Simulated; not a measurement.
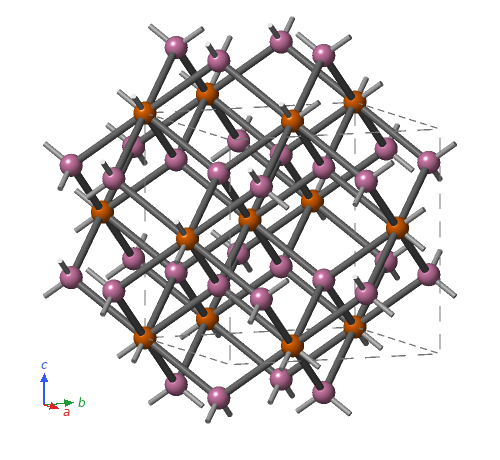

A cut-out of a periodic net derived from a crystal structure. Nodes are coloured by topological kind. Edges to nodes outside the piece are drawn as stubs.

Describe the net.

A binodal (4,8)-connected, three-periodic net. It is the flu net, known from fluorite.

Give point symbol and coordination sequence of each kind of node.

4-connected node: 4^6, sequence 4, 22, 24, 82, 64, 182; 8-connected node: 4^12.6^12.8^4, sequence 8, 12, 48, 42, 128, 92.

Where the net comes from. CaF2 (space group Fm-3m, No. 225). Coordinates: the end point of a relaxation (final pressure about 20 GPa) with DFT LDA, scalar-relativistic, plane waves, PAW. Bonds are taken as Ca–F below 2.5 Å; no other contact counts. The graph is simplified in the usual way: terminal and isolated atoms are pruned, two-connected atoms become edges. F is a 4-connected node; Ca is an 8-connected node, in the ratio 2:1.

The LDA cell relaxation behind this (3 atoms in its input) took 18 s (wall time) on one thread of Arm Neoverse N1. The host was shared with other jobs. The program was a development build.
